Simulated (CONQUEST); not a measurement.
**A series of single points on TiC**

System: TiC (Fm-3m, 4 atoms in the cell).
Method: Kohn-Sham DFT of a periodic cell, PBE, PseudoDojo NC PBE, no spin polarisation (CONQUEST 1.3).

The 7 runs differ only in the geometry, by an even scaling of the cell at fixed fractional positions. The structure derives from a Materials Project entry.

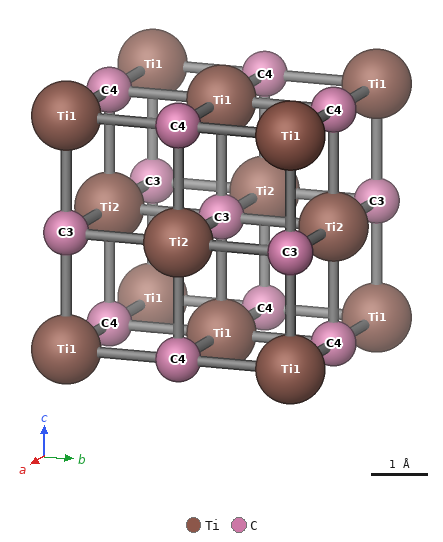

Figure 1. The structure of run 4 (ball-and-stick view of the cell 2 times as large as that of the calculation, set on its symmetry axes, seen slightly off an axis; atoms are numbered from 1 in the order of the input).

**Input of run 4**
```
IO.Title TiC
IO.Coordinates coords.dat
IO.FractionalAtomicCoords T
IO.Iprint 2
IO.Iprint_init 1
General.NumberOfSpecies 2
General.PseudopotentialType hamann
AtomMove.TypeOfRun static
AtomMove.FullStress T
Grid.PointsAlongX 32
Grid.PointsAlongY 32
Grid.PointsAlongZ 48
DM.SolutionMethod diagon
Diag.MPMesh T
Diag.GammaCentred T
Diag.MPMeshX 6
Diag.MPMeshY 6
Diag.MPMeshZ 5
Diag.kT 0.00183747
minE.SCTolerance 1e-6
SC.MaxIters 100
IO.AtomChargeOutput T
%block ChemicalSpeciesLabel
1 47.880 Ti
2 12.010 C
%endblock
```

Command:
```bash
Conquest
```

Lattice vectors (Å) and fractional positions of run 4:
```
   3.062789    0.000000    0.000000
   0.000000    3.062789    0.000000
   0.000000    0.000000    4.331438
Ti  0.000000  0.000000  0.000000
Ti  0.500000  0.500000  0.500000
C   0.000000  0.000000  0.500000
C   0.500000  0.500000  0.000000
```

Run 3 has the same physical settings and fractional positions; its lattice vectors (Å) are:
```
   3.042233    0.000000    0.000000
   0.000000    3.042233    0.000000
   0.000000    0.000000    4.302367
```

**Results, with one run withheld**

```csv
run,volume per atom (Å³),"free energy per atom, from the lowest run given (meV)",pressure (GPa)
1,9.548,39.90,19.88
2,9.752,18.92,13.68
3,9.955,?,?
4,10.158,0.00,1.85
5,10.361,0.27,−2.39
6,10.564,6.90,−7.67
7,10.767,18.99,−11.18
```

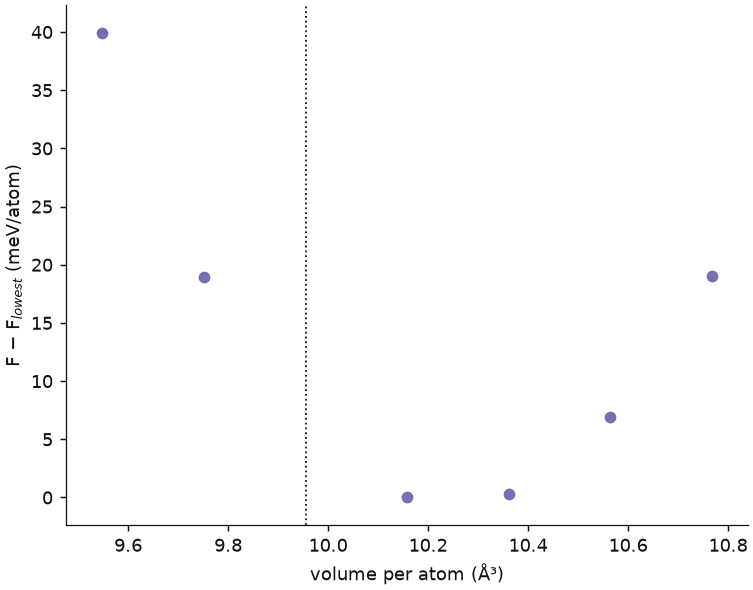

Figure 2. Free energy per atom of the runs given; the dotted line marks run 3.

What should run 3 give?

A cubic polynomial in V^(−2/3) (the Birch–Murnaghan form), fitted to the 6 runs given, misses them by at most 0.13 meV per atom. With x = V^(−2/3) − 0.21295 Å⁻², it reads F = −0.34172 + 738.49 x + 3.9931e+05 x² − 8.912e+05 x³ (meV per atom). At run 3 it gives 5.89 meV per atom, and the run itself gives 5.66. The slope of the fit gives a pressure −dF/dV of 7.47 GPa there, and the run prints 7.27 GPa. The two needn't agree exactly: the fit is approximate, and the printed stress carries an error of its own. The fit has its minimum at 10.243 Å³ per atom, where V d²F/dV² gives 251 GPa: the bulk modulus at this level, since symmetry fixes the shape and the positions.

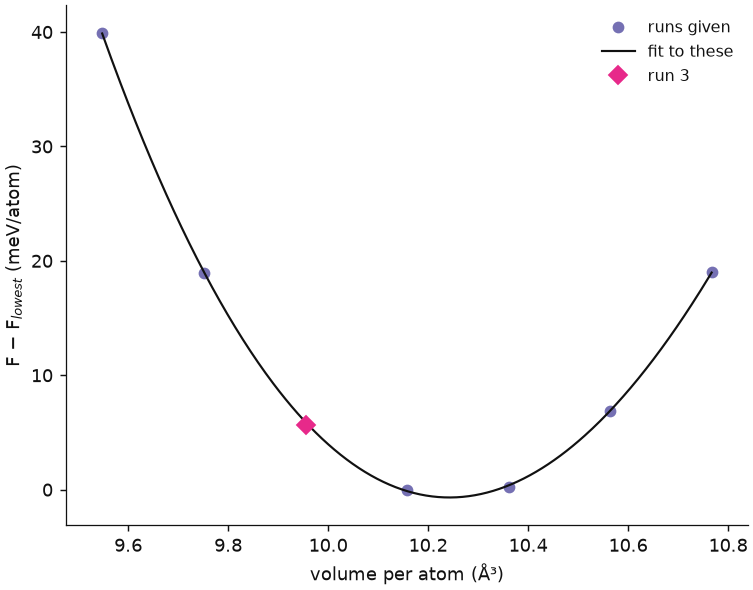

Figure 3. The fit and the withheld run.

**Some lines of the output (run 3)**
```
[...]
          DFT Total Energy                 :      -130.857105609920382 Ha
          Free Energy (E-TS)               :      -130.859040506423526 Ha
          DFT Total Energy                 :      -130.858646198075689 Ha
          Free Energy (E-TS)               :      -130.859021969434792 Ha
          DFT Total Energy                 :      -130.858698784735509 Ha
          Free Energy (E-TS)               :      -130.858968693266206 Ha
          DFT Total Energy                 :      -130.858759053509431 Ha
          Free Energy (E-TS)               :      -130.858967453122091 Ha
          DFT Total Energy                 :      -130.858765099519758 Ha
          Free Energy (E-TS)               :      -130.858966565099450 Ha
          DFT Total Energy                 :      -130.858764334525290 Ha
      | Free Energy as E-TS      =      -130.858966565099450 Ha
      |* DFT total energy        =      -130.858764334525290 Ha
    force: Average pressure:      7.26568784 GPa
```

Notes: With a small basis of atomic orbitals these values can differ much from converged plane-wave results.

Timing: 7 timed runs behind this (PBE equation of state) took 2 to 2.9 min of wall time each (median 2.5 min), on one thread of Intel Xeon Platinum 8559C (Emerald Rapids). The hosts were shared, so the times are rough.
